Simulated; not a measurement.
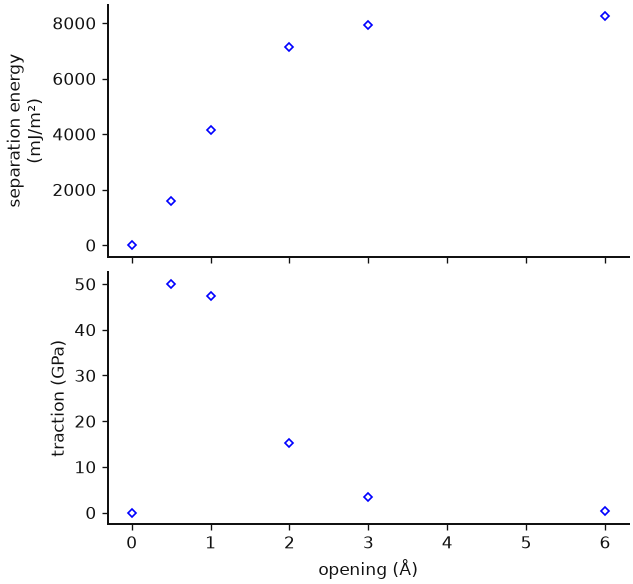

The picture above shows the separation energy and traction against opening for HfN, space group Fm-3m (No. 225).

Structure:
```yaml
crystal:
  lattice:
    - [2.27390, -2.27390, 0.00000]
    - [2.27390, 0.00000, -2.27390]
    - [4.54779, 4.54779, 4.54779]
  atoms:
    - { symbol: Hf, position: [0.33333, 0.33333, 0.58332] }
    - { symbol: Hf, position: [0.66667, 0.66667, 0.24998] }
    - { symbol: Hf, position: [0.00000, 0.00000, 0.91665] }
    - { symbol: N, position: [0.66667, 0.66667, 0.74998] }
    - { symbol: N, position: [0.00000, 0.00000, 0.41665] }
    - { symbol: N, position: [0.33333, 0.33333, 0.08332] }
```

Calculation: rigid opening of a crystal across a plane by lengthening cell vector c along the normal, one cut a cell, unrelaxed, by plane-wave density functional theory with PAW datasets, free energies less that of the undisturbed cell; scalar-relativistic. Level: PBE, no spin polarisation.

- wave cutoff: 420 eV
- k mesh: 21×21×8
- occupations: Gaussian
- smearing width: 0.15 eV
- k shift: (0, 0, 0) (mesh steps)
- start: relaxed
- height of the cut: 0 (fraction of cell vector c)

> What work of separation does the curve reach?

The energy levels off at about 8240 mJ/m², the work of separating the two rigid halves, or 4120 mJ/m² for each new face on average.

> Read off the course of the separation energy.

It rises from 0.0 mJ/m² at opening 0.0 Å to 8241.2 mJ/m² at 6.0 Å.

Note: no spin polarisation, a magnetic state may lie lower.

The computed values:

```json
{"opening (Å)": "0.0", "separation energy (mJ/m²)": "0.0", "traction (GPa)": "0.01"}
{"opening (Å)": "0.5", "separation energy (mJ/m²)": "1570.5", "traction (GPa)": "50.04"}
{"opening (Å)": "1.0", "separation energy (mJ/m²)": "4138.4", "traction (GPa)": "47.43"}
{"opening (Å)": "2.0", "separation energy (mJ/m²)": "7140.3", "traction (GPa)": "15.27"}
{"opening (Å)": "3.0", "separation energy (mJ/m²)": "7935.0", "traction (GPa)": "3.37"}
{"opening (Å)": "6.0", "separation energy (mJ/m²)": "8241.2", "traction (GPa)": "0.31"}
```

Time and hardware: 6 of the runs behind this (PBE single point; inputs of 6 atoms) took 51 s to 2.8 min of wall time each (median 92 s), on 2 threads of Intel Xeon Platinum 8488C (Sapphire Rapids). Launch command: `dft run input.yaml --threads 2 --pin off --max-ram 5120MiB --backend cpu --events-out ev --progress --plain --runs-dir out`. The hosts were shared, and the program was a development build.
